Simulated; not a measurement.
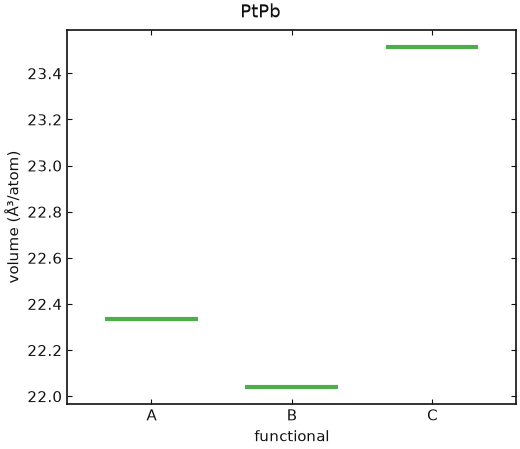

The figure shows the volume by functional for PtPb, space group P6_3/mmc (No. 194). The labels are replaced by letters. In alphabetical order the cases are: PBE; PBE+D3(BJ); PBEsol.

The cell holds 4 atoms.

Method: volume and cell lengths of one structure relaxed by several density functionals; plane waves with PAW datasets, Γ-centred k mesh. All runs: no spin polarisation.

occupations Gaussian; smearing width 0.1 eV.

The space group named is that of the starting cell.

Q: Which letter stands for which functional?

A: A: PBE+D3(BJ) (22.3 Å³/atom); B: PBEsol (22.0 Å³/atom); C: PBE (23.5 Å³/atom).

Cost: 3 of the runs behind this (inputs of 4 atoms) took 69 s to 1.8 min of wall time each, on one thread of Arm Neoverse V1. The hosts were shared, so the times are rough. The program was a development build.
